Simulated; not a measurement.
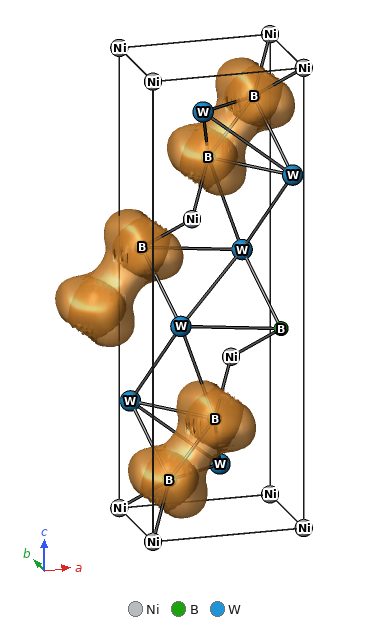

Figure 1: NiB2W2. Isosurface of the ELF at 0.6 (orange), seen slightly off an axis. Core shells and regions of very low density are left out. Sticks mark near contacts.

Space group Immm; a cell that goes back to a database of computed crystals (as listed there, or changed since), not necessarily the ambient phase; computed without spin polarisation.

Level of theory: DFT PBE, scalar-relativistic, plane waves, PAW.

What do the ELF domains correspond to?

Answer. At this value the surface marks out three regions between bonded B–B atoms, counted in one cell of 15 atoms. Any copies at cell faces, edges or corners count once. Profiles from the grid: B–B (1.85 Å): the ELF peaks at about 0.75 between the atoms. Ni–B (2.10 Å): the ELF peaks at about 0.65 in the valence shell of B, 0.7 Å from its nucleus, and is about 0.35 at the midpoint.

Run time: the PBE single point behind this (15 atoms in its input) took 2.6 min on 2 threads of AMD EPYC 7B13 (Zen 3), with a peak memory of 2.9 GiB. The host was shared, so the time is rough. The program was a development build.
